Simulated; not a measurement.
System: Ga2O3 (slab).

The calculation's input:

```
crystal:
  lattice:
    - [3.0473529548, 0.0, 0.0]
    - [0.0, 5.8105123171, 0.0]
    - [0.0, 0.0, 31.0594230464]
  atoms:
    - { symbol: O, position: [0.5, 0.2734534604, 0.2414726117] }
    - { symbol: O, position: [0.5, 0.7226804967, 0.2445403644] }
    - { symbol: Ga, position: [0.0, 0.514512159, 0.2470290555] }
    - { symbol: Ga, position: [0.5, 0.9994689597, 0.2732486327] }
    - { symbol: O, position: [0.0, 0.0072311653, 0.3065636998] }
    - { symbol: O, position: [0.0, 0.4915597627, 0.3094278232] }
    - { symbol: Ga, position: [0.5, 0.4993219684, 0.3427428904] }
    - { symbol: Ga, position: [0.0, 0.9842787691, 0.3689624675] }
    - { symbol: O, position: [0.5, 0.7761104313, 0.3714511586] }
    - { symbol: O, position: [0.5, 0.2253374677, 0.3745189113] }
    - { symbol: O, position: [0.0, 0.0228489244, 0.4334768502] }
    - { symbol: O, position: [0.0, 0.4720759607, 0.4365446029] }
    - { symbol: Ga, position: [0.5, 0.263907623, 0.439033294] }
    - { symbol: Ga, position: [0.0, 0.7488644237, 0.4652528711] }
    - { symbol: O, position: [0.5, 0.7566266293, 0.4985679383] }
    - { symbol: O, position: [0.5, 0.2409552268, 0.5014320617] }
    - { symbol: Ga, position: [0.0, 0.2487174324, 0.5347471289] }
    - { symbol: Ga, position: [0.5, 0.7336742331, 0.560966706] }
    - { symbol: O, position: [0.0, 0.5255058954, 0.5634553971] }
    - { symbol: O, position: [0.0, 0.9747329317, 0.5665231498] }
    - { symbol: O, position: [0.5, 0.7722443884, 0.6254810887] }
    - { symbol: O, position: [0.5, 0.2214714247, 0.6285488414] }
    - { symbol: Ga, position: [0.0, 0.013303087, 0.6310375325] }
    - { symbol: Ga, position: [0.5, 0.4982598877, 0.6572571096] }
    - { symbol: O, position: [0.0, 0.5060220933, 0.6905721768] }
    - { symbol: O, position: [0.0, 0.9903506908, 0.6934363002] }
    - { symbol: Ga, position: [0.5, 0.9981128964, 0.7267513673] }
    - { symbol: Ga, position: [0.0, 0.4830696971, 0.7529709445] }
    - { symbol: O, position: [0.5, 0.2749013594, 0.7554596356] }
    - { symbol: O, position: [0.5, 0.7241283957, 0.7585273883] }
basis:
  ecutwfc: 420
kpoints:
  mp_grid: { grid: [9, 5, 1] }
hamiltonian:
  xc: pbesol
scf:
  occupations: { method: gaussian, width: 0.05 }
output:
  forces: true
  eigenvalues: true
  write_density: true
  write_potential: true
  elf: true
  volumetric_format: npy
relax:
  adjacent_minimum: "off"
  f_tol: 0.02
  max_steps: 60
efield:
  axis: 3
  dipole_correction: true
```

Launched as:

```sh
dft run input.yaml --threads 4 --pin off --max-ram 10240MiB --backend cpu --events-out ev --progress --plain --runs-dir out
```

The fields are those of the run's last geometry, not of the input's.

Method: DFT PBEsol, scalar-relativistic, plane waves, PAW.

Question: Predict the valence pseudo-density and electron localisation function between the atoms.

Answer: Ga–O (1.84 Å): ρ at the midpoint is about 0.85 e/Å³; the ELF peaks at about 0.80 in the valence shell of O, 0.6 Å from its nucleus, and is about 0.40 at the midpoint.
Ga–O (1.87 Å): ρ at the midpoint is about 0.8 e/Å³; the ELF peaks at about 0.80 in the valence shell of O, 0.6 Å from its nucleus, and is about 0.40 at the midpoint.
Ga–O (1.96 Å): ρ is about 0.63 e/Å³ halfway; the ELF peaks at about 0.85 in the valence shell of O, 0.6 Å from its nucleus, and is about 0.30 at the midpoint.
Ga–O (2.05 Å): ρ at the midpoint is about 0.54 e/Å³; the ELF peaks at about 0.85 in the valence shell of O, 0.6 Å from its nucleus, and is about 0.30 at the midpoint.

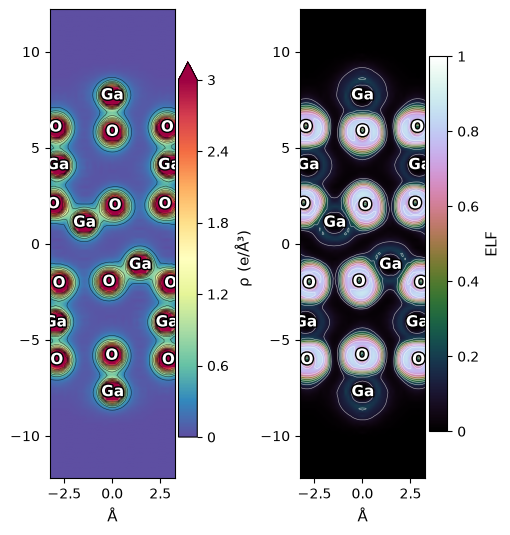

Computed valence pseudo-density and electron localisation function on the (100) plane of the calculation cell, a cut from vacuum to vacuum, in this order. 

The PBEsol relaxation behind this (30 atoms in its input) took 6 min of wall time on 4 threads of Arm Neoverse V2, with a peak memory of 2.4 GiB. The host was shared, so the time is rough. The program was a development build.
